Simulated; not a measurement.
**Geometry relaxation of CdF2**

- system: CdF2 (Fm-3m, 3 atoms in the cell)
- method: DFT, PBE-D4, plane waves, PAW, no spin polarisation

The structure derives from an entry of the Crystallography Open Database. The geometry comes from this level: PBE. Figures and captions count atoms from 1; the log counts them from 0 in places.

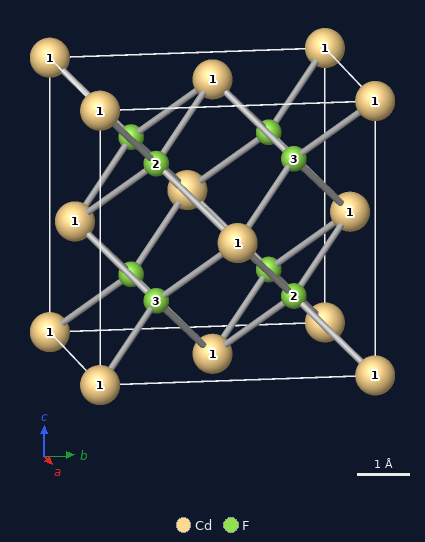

Figure 1. The starting structure (ball-and-stick view of the cell 4 times as large as that of the calculation, set on its symmetry axes, seen slightly off an axis; atoms are numbered from 1 in the order of the input).

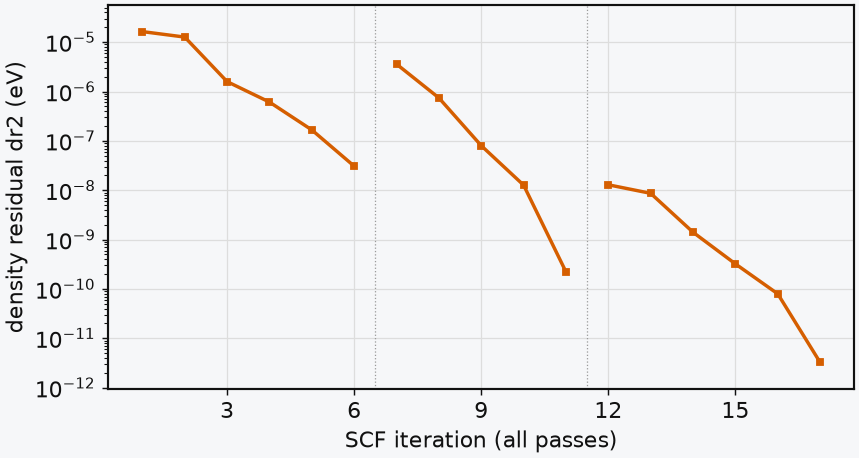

Figure 2. Convergence of the self-consistent field: density residual dr2 against the SCF iteration. The dotted lines part the SCF passes of the relaxation: geometry steps, rejected trials and re-solves on a re-selected basis. The passes take 6, 5 and 6 iterations.

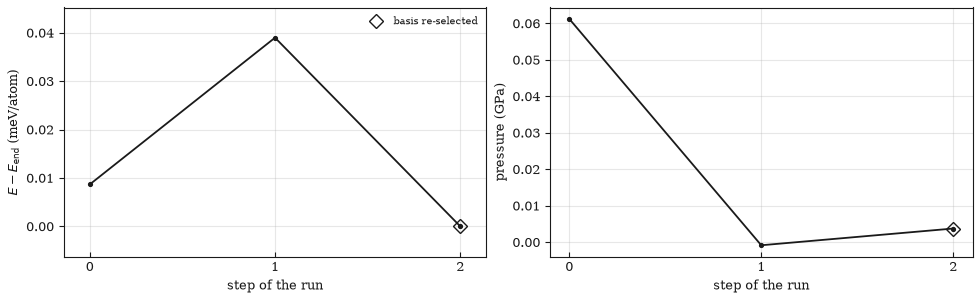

Figure 3. Progress of the relaxation, step by step (the first geometry is step 0 here and step 1 in the log). The atoms keep their places (all moves are under 0.005 Å). The lattice vectors keep their values. The space group stays Fm-3m (No. 225). Over 1 geometry step the energy rises by next to nothing (0.0 meV per atom). All forces vanish by symmetry, so only the cell relaxes. The pressure goes from 0.06 to 0.00 GPa. A last SCF at the same geometry on a re-selected plane-wave basis shifts the energy by next to nothing (0.0 meV per atom).

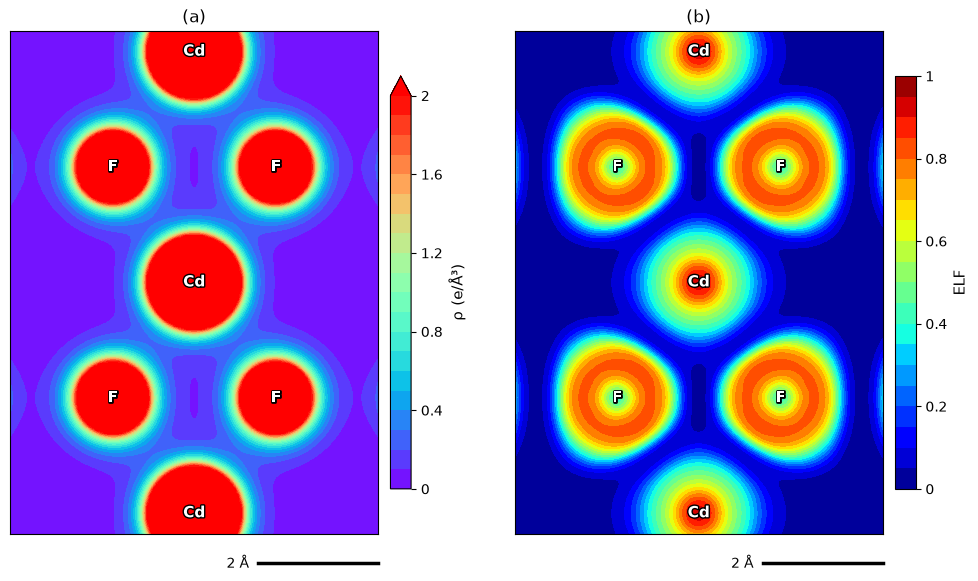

Figure 4. (a) valence electron density; (b) electron localisation function on the (110) plane of the conventional cell. Atoms in the plane: Cd and F. Cd–F (2.36 Å): the density is about 0.3 e/Å³ at the midpoint; the ELF is about 0.05 at the midpoint, which marks ionic bonding with no shared pair. Away from the nuclei the density in this plane falls to 0.006 e/Å³ at its lowest. The strong features right at Cd lie inside the PAW spheres (semicore, d or f shells) and say nothing about bonding. In a PAW calculation such maps are meaningful between the atoms, not at the nuclei.

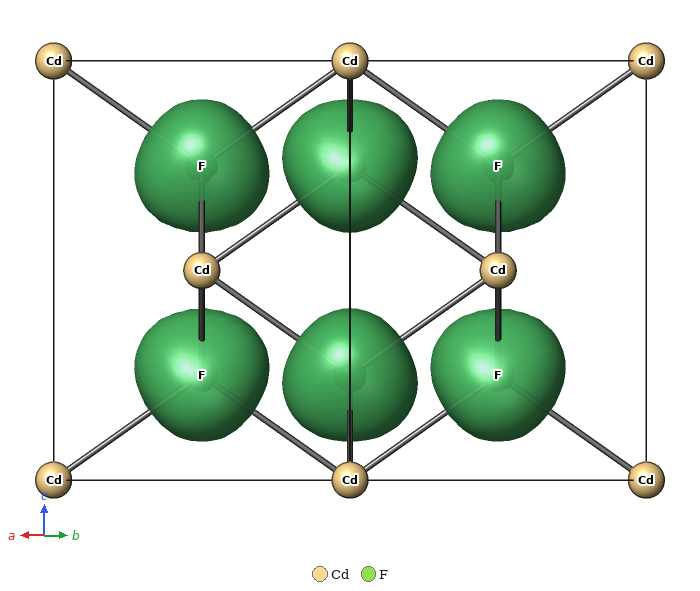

Figure 5. Isosurface of the ELF at 0.6 (green), seen along [110]. Only the valence region is drawn (cores and ρ < 0.01 e/Å³ removed). Sticks mark near contacts. The outline is the cell set on symmetry axes.

The input that produced these results follows, with the program's output.

**Input**
```yaml
crystal:
  lattice:
    - [0.0, 2.7222408728, 2.7222408728]
    - [2.7222408728, 0.0, 2.7222408728]
    - [2.7222408728, 2.7222408728, 0.0]
  atoms:
    - { symbol: Cd, position: [0.0, 0.0, 0.0] }
    - { symbol: F, position: [0.25, 0.25, 0.25] }
    - { symbol: F, position: [0.75, 0.75, 0.75] }
kpoints:
  mp_grid: { grid: [8, 8, 8] }
hamiltonian:
  xc: pbe
  dispersion: d4
scf:
  occupations: { method: fermi_dirac, width: 0.02 }
relax:
  f_tol: 0.005
  cell: {}
output:
  write_density: true
  write_potential: true
  elf: true
  volumetric_format: npy
```

Command:
```bash
dft run input.yaml --threads 2 --pin off --max-ram 2211MiB --backend cpu --events-out ev --progress --plain --runs-dir out
```

**What the program printed**
```
Engine: dft, aarch64-unknown-linux-gnu
Pseudopotentials: kind: paw
Pseudopotential: Cd, paw, valence charge 20, recommended cutoff 420 eV (normal), Cd.paw
Pseudopotential: F, paw, valence charge 7, recommended cutoff 420 eV (normal), F.paw
Functional definition: PBE
  parameter kappa = 0.804
  parameter beta = 0.06672455060314922
  exchange = pbe_x(kappa = kappa, mu = beta*pi^2/3)
  correlation = pbe_c(beta = beta)
Crystal: 3 atoms, lattice volume = 40.347 Å³
Basis set: ecut = 420 eV, 749 PW (Γ), exchange–correlation on 54×54×54 points (8 copies of the dense FFT grid, shifted against one another)
Bands: 21, of which v1, the nominal top of the filled ones, is band 17 counted from 1 (16 counted from 0)
Symmetry: 48 space group operations
Space group: Fm-3m (ITA 225), of the structure as read, at distance tolerance 3.4e-5 Å
k-points: 29 of 512
Non-local potential: Cd, projectors of the file, l = 0: 3, l = 1: 2, l = 2: 2, l = 3: 1
Non-local potential: F, projectors of the file, l = 0: 2, l = 1: 2, l = 2: 1
PAW form: soft (Blöchl's): semilocal exchange-correlation on the pseudo side does not see the compensation charge
PAW one-centre angular grid: Cd, 590 points (default); XC on 64 Gauss nodes
PAW one-centre angular grid: F, 110 points (default); XC on 64 Gauss nodes
Initial density: superposition of atomic densities (neutral atoms: chi_scale 0, normalization atom), corrected by the library's trained network
Initial wavefunctions: pseudopotential atomic-orbital guess
Functional: x = pbe(κ = 0.804, μ = 0.2195149727645171), c = pbe(β = 0.06672455060314922)
SCF iter   1: F=—  HF=-9872.676941 eV  |F-HF|=—  |Δ(HF+E_count)|=         —  Δρ=4.95e-4  dr2=1.64e-5  ethr=1.77e-3  ⟨swp⟩=5.1  Hψ=2548  notcnv=0
preconditioner: auto → none  [insulator: Δε(μ)=2.987 eV  Ē_g=16.324 eV  σ=0.020 eV  W_gap=1.00  n_scr=14 (ndim 8)  ℏωp=29.8 eV  f_vac=0.137  D(μ)=0.00/eV (n_scr^D=0)  ε∞_Penn≈4.3]
SCF iter   2: F=—  HF=-9872.677964 eV  |F-HF|=—  |Δ(HF+E_count)|=   1.02e-3  Δρ=2.89e-4  dr2=1.27e-5  ethr=4.83e-8  ⟨swp⟩=3.0  Hψ=1693  notcnv=0
SCF iter   3: F=—  HF=-9872.678024 eV  |F-HF|=—  |Δ(HF+E_count)|=   5.98e-5  Δρ=1.60e-4  dr2=1.59e-6  ethr=3.75e-8  ⟨swp⟩=2.1  Hψ=972  notcnv=0
SCF iter   4: F=—  HF=-9872.678052 eV  |F-HF|=—  |Δ(HF+E_count)|=   2.83e-5  Δρ=7.52e-5  dr2=6.12e-7  ethr=4.66e-9  ⟨swp⟩=2.0  Hψ=953  notcnv=0
SCF iter   5: F=—  HF=-9872.678059 eV  |F-HF|=—  |Δ(HF+E_count)|=   6.58e-6  Δρ=2.72e-5  dr2=1.67e-7  ethr=1.80e-9  ⟨swp⟩=2.0  Hψ=944  notcnv=0
SCF iter   6: F=-9872.678059 eV  HF=-9872.678059 eV  |F-HF|=1.80e-8  |Δ(HF+E_count)|=   2.70e-7  Δρ=1.01e-5  dr2=3.08e-8  ethr=2.94e-10  ⟨swp⟩=6.9  Hψ=3224  notcnv=0
SCF 1 converged in 6 iterations: F = -9872.678059 eV  dr2 = 3.08e-8
  greatest PAW one-centre occupation: 1.000 electrons in one spin orbital (limit 2), on the Cd atom at site 0 (counted from 0), in its partial waves of l = 1
relax step   1: F+E_penalty+E_count = -9872.67805899 eV  Δ(F+E_penalty+E_count) = +0.000e0 eV  max|allowed force component| = 3.469e-18 eV/Å  Δτ_max = 0.0000 Å  P = +0.061 GPa  Ω = 40.347 Å³  (6 SCF iters, dr2 threshold 1.00e-7 eV, accepted)
Crystal: 3 atoms, lattice volume = 40.370 Å³
Initial density: handed on by an earlier stage of this run
Initial wavefunctions: those handed on with the density
iter 1 solved again at ethr=1.30e-8 eV; its pass at ethr=3.10e-3 eV (dr2=4.42e-6 eV) is discarded
SCF iter   1: F=—  HF=-9872.677806 eV  |F-HF|=—  |Δ(HF+E_count)|=         —  Δρ=7.85e-5  dr2=3.60e-6  ethr=1.30e-8  ⟨swp⟩=2.3  Hψ=2999  notcnv=0
preconditioner: auto → none  [insulator: Δε(μ)=2.987 eV  Ē_g=16.321 eV  σ=0.020 eV  W_gap=1.00  n_scr=14 (ndim 8)  ℏωp=29.8 eV  f_vac=0.137  D(μ)=0.00/eV (n_scr^D=0)  ε∞_Penn≈4.3]
SCF iter   2: F=—  HF=-9872.677968 eV  |F-HF|=—  |Δ(HF+E_count)|=   1.62e-4  Δρ=6.40e-5  dr2=7.44e-7  ethr=1.06e-8  ⟨swp⟩=2.0  Hψ=928  notcnv=0
SCF iter   3: F=—  HF=-9872.677968 eV  |F-HF|=—  |Δ(HF+E_count)|=   2.07e-7  Δρ=1.68e-5  dr2=8.01e-8  ethr=2.19e-9  ⟨swp⟩=2.1  Hψ=969  notcnv=0
SCF iter   4: F=—  HF=-9872.677968 eV  |F-HF|=—  |Δ(HF+E_count)|=   2.40e-8  Δρ=7.15e-6  dr2=1.27e-8  ethr=2.36e-10  ⟨swp⟩=2.8  Hψ=1101  notcnv=0
SCF iter   5: F=-9872.677968 eV  HF=-9872.677968 eV  |F-HF|=7.64e-11  |Δ(HF+E_count)|=   3.07e-9  Δρ=8.12e-7  dr2=2.22e-10  ethr=2.76e-11  ⟨swp⟩=6.1  Hψ=2883  notcnv=0
SCF 2 converged in 5 iterations: F = -9872.677968 eV  dr2 = 2.22e-10
relax step   2: F+E_penalty+E_count = -9872.67796782 eV  Δ(F+E_penalty+E_count) = +9.118e-5 eV  max|allowed force component| = 2.005e-17 eV/Å  Δτ_max = 0.0000 Å  P = -0.001 GPa  Ω = 40.370 Å³  energy of the carried Pulay correction = -9.567e-5 eV  (5 SCF iters, dr2 threshold 9.38e-9 eV, accepted)
Initial wavefunctions: pseudopotential atomic-orbital guess (no wavefunctions were taken with the density)
iter 1 solved again at ethr=1.51e-8 eV; its pass at ethr=3.10e-3 eV (dr2=5.13e-6 eV) is discarded
SCF iter   1: F=—  HF=-9872.677928 eV  |F-HF|=—  |Δ(HF+E_count)|=         —  Δρ=9.55e-6  dr2=1.29e-8  ethr=1.51e-8  ⟨swp⟩=3.0  Hψ=4304  notcnv=0
preconditioner: auto → none  [insulator: Δε(μ)=2.986 eV  Ē_g=16.321 eV  σ=0.020 eV  W_gap=1.00  n_scr=14 (ndim 8)  ℏωp=29.8 eV  f_vac=0.137  D(μ)=0.00/eV (n_scr^D=0)  ε∞_Penn≈4.3]
SCF iter   2: F=—  HF=-9872.678085 eV  |F-HF|=—  |Δ(HF+E_count)|=   1.57e-4  Δρ=7.43e-6  dr2=8.66e-9  ethr=3.81e-11  ⟨swp⟩=2.8  Hψ=1248  notcnv=0
SCF iter   3: F=—  HF=-9872.678085 eV  |F-HF|=—  |Δ(HF+E_count)|=  1.46e-11  Δρ=3.85e-6  dr2=1.41e-9  ethr=2.55e-11  ⟨swp⟩=3.0  Hψ=991  notcnv=0
SCF iter   4: F=—  HF=-9872.678085 eV  |F-HF|=—  |Δ(HF+E_count)|=   2.14e-9  Δρ=1.43e-6  dr2=3.22e-10  ethr=4.15e-12  ⟨swp⟩=2.3  Hψ=1045  notcnv=0
SCF iter   5: F=—  HF=-9872.678085 eV  |F-HF|=—  |Δ(HF+E_count)|=  1.26e-10  Δρ=5.30e-7  dr2=7.96e-11  ethr=1.00e-12  ⟨swp⟩=2.0  Hψ=986  notcnv=0
SCF iter   6: F=-9872.678085 eV  HF=-9872.678085 eV  |F-HF|=5.46e-12  |Δ(HF+E_count)|=  2.00e-11  Δρ=1.11e-7  dr2=3.25e-12  ethr=1.00e-12  ⟨swp⟩=5.0  Hψ=2436  notcnv=0
SCF 3 converged in 6 iterations: F = -9872.678085 eV  dr2 = 3.25e-12
relax step   3: F+E_penalty+E_count = -9872.67808455 eV  Δ(F+E_penalty+E_count) = -1.167e-4 eV  max|allowed force component| = 1.234e-17 eV/Å  Δτ_max = 0.0000 Å  P = +0.004 GPa  Ω = 40.370 Å³  stress off target by 3.75e-3 GPa  SCF on the basis re-selected at this cell (its energy is not comparable with the rows above)  (6 SCF iters)
basis re-selected at this cell: Δ(F+E_penalty+E_count) = -1.167e-4 eV, ΔP = +0.005 GPa vs the last step (what re-selecting the basis moved, of the pressure what is left beyond the Pulay correction that the steps carried, after the strain that the cell walked since its last selection, with what the two solves' SCF thresholds leave and, on support functions, any second-order correction that the steps lacked; it is no measure of the basis error at this ecutwfc). This SCF's stress stands 3.75e-3 GPa from its target on what of the cell is left free (relax.cell.stress_tol is 5.00e-2 GPa) and its largest allowed force component is 1.23e-17 eV/Å (relax.f_tol is 5.00e-3 eV/Å): within both
SCF converged after 6 iterations
Free energy (F): -9872.678085 eV
Harris-Foulkes:  -9872.678085 eV  (|F-HF|=5.46e-12)
Internal energy: -9872.678085 eV  (E = F + TS)
E sigma→0 (E₀):  -9872.678085 eV
Fermi energy:    7.482117 eV
--- Per-component energies (eV) ---
  E_band       = -496.046629
  E_kinetic    = 917.752753
  E_local      = -4299.208588  (includes V_loc(G=0)·N_el)
  E_nonlocal   = 184.031740
  E_hartree    = 1901.788236
  E_xc         = -335.016860
  E_vxc        = -424.399916  (∫ρ·V_xc dr)
  E_paw        = -4487.749299  (= ΣΔE_a)
  E_vpaw       = -677.803200  (= ΣTr[D̂ρ^β])
  E_aug_tail   = 0.004093  (compensation charges beyond the density's cutoff)
  E_ewald      = -3753.766489
  E_disp       = -0.513671  (pairwise vdW)
  E_smearing   = -0.000000  (= −TS)
  E_closure    = -0.000000  (closes the sum)
  Σ components = -9872.678085   (vs F -9872.678085, Δ=0.00e0)
--- Forces (eV/Å), atoms counted from 1 ---
  atom   1  Cd    -0.00000000     0.00000000     0.00000000
  atom   2  F     -0.00000000    -0.00000000    -0.00000000
  atom   3  F      0.00000000     0.00000000     0.00000000
  max |Σ_I F_I| component: 4.63e-18 eV/Å
--- Stress (GPa, compression-positive) ---
        0.003754      -0.000000       0.000000
       -0.000000       0.003754      -0.000000
       -0.000000       0.000000       0.003754
  P = ⅓ Tr σ = 0.0038 GPa (0.038 kbar)
--- Band table (eV; the first three rows and the last of 29) ---
  k-point 0: bands = ["-92.4867", "-53.5909", "-53.5909", "-53.5909", "-14.6591", "-13.6456", "0.4472", "0.4472", "0.4472", "1.5182", "1.5182", "5.0690", "5.0690", "5.0690", "5.4327", "5.4327", "5.4327", "8.9535", "18.5147", "18.5147", "18.5147"]
  k-point 1: bands = ["-92.4867", "-53.5912", "-53.5910", "-53.5910", "-14.6134", "-13.6858", "0.5009", "0.5009", "0.5987", "1.5032", "1.5032", "4.5993", "4.9574", "4.9574", "5.3459", "5.4539", "5.4539", "9.5188", "17.8075", "18.7315", "18.7315"]
  k-point 2: bands = ["-92.4866", "-53.5920", "-53.5911", "-53.5911", "-14.4890", "-13.7946", "0.6241", "0.6241", "1.0034", "1.4922", "1.4922", "3.8976", "4.6822", "4.6822", "4.8648", "5.4985", "5.4985", "10.7844", "16.6404", "19.2897", "19.2897"]
  k-point 28: bands = ["-92.4866", "-53.5923", "-53.5923", "-53.5917", "-14.1087", "-14.1087", "0.9988", "1.3074", "1.3298", "1.4472", "1.4472", "2.5873", "3.4537", "4.5072", "4.5072", "5.4282", "5.9676", "13.7930", "17.3790", "17.4393", "17.4393"]
--- Relaxed structure (2 steps of the walk, 2 accepted, 1 SCFs on fresh bases) ---
  F+E_penalty+E_count = -9872.67808455 eV   max|allowed force component| = 1.234e-17 eV/Å   (the final SCF, on the basis selected at the relaxed cell)
  cell:  # Å, volume = 40.3705 Å³
    - [0.0, 2.72277186116534, 2.72277186116534]
    - [2.72277186116534, 1.5286116098686772e-34, 2.72277186116534]
    - [2.72277186116534, 2.72277186116534, 0.0]
  atoms:
    - { symbol: Cd, position: [8.65925579327728e-36, -1.5660356221884442e-35, 6.141316165444559e-38] }
    - { symbol: F, position: [0.25, 0.25, 0.25] }
    - { symbol: F, position: [0.7499999999999999, 0.7499999999999999, 0.7499999999999999] }
```

**Trajectory as extended XYZ (Å, eV, eV/Å), 3 frames, from step=1 to step=3**
```
3
Lattice="0.0000 2.7222 2.7222 2.7222 0.0000 2.7222 2.7222 2.7222 0.0000" Properties=species:S:1:pos:R:3:forces:R:3 step=1 energy=-9872.67806 pressure_GPa=0.06
Cd    0.0000    0.0000    0.0000    0.0000   0.0000   0.0000
F     1.3611    1.3611    1.3611    0.0000   0.0000   0.0000
F     4.0834    4.0834    4.0834    0.0000   0.0000   0.0000
3
Lattice="0.0000 2.7228 2.7228 2.7228 0.0000 2.7228 2.7228 2.7228 0.0000" Properties=species:S:1:pos:R:3:forces:R:3 step=2 energy=-9872.67797 pressure_GPa=-0.00
Cd    0.0000    0.0000    0.0000    0.0000   0.0000   0.0000
F     1.3614    1.3614    1.3614    0.0000   0.0000   0.0000
F     4.0842    4.0842    4.0842    0.0000   0.0000   0.0000
3
Lattice="0.0000 2.7228 2.7228 2.7228 0.0000 2.7228 2.7228 2.7228 0.0000" Properties=species:S:1:pos:R:3:forces:R:3 step=3 energy=-9872.67808 pressure_GPa=0.00
Cd    0.0000    0.0000    0.0000    0.0000   0.0000   0.0000
F     1.3614    1.3614    1.3614    0.0000   0.0000   0.0000
F     4.0842    4.0842    4.0842    0.0000   0.0000   0.0000
```

**Results in brief**

| quantity | value |
| --- | --- |
| outcome | converged |
| space group (tolerance 0.01 Å) | Fm-3m (225) |
| electrons treated | 34 |
| free energy | −9872.6781 eV |
| Fermi energy | 7.482 eV |
| gap on the k-point mesh | 2.99 eV |
| pressure | 0.00 GPa |
| final volume | 40.37 Å³ |
| largest force (length of the vector) at the end | under 0.001 eV/Å |
| final cell | a = 3.851 Å, b = 3.851 Å, c = 3.851 Å, α = 60.00°, β = 60.00°, γ = 60.00° |
| hardware | 2 threads of an Arm (aarch64) CPU, shared host |
| wall time | 5.2 s (CPU time 9.4 s) |
| peak memory | 0.33 GiB |
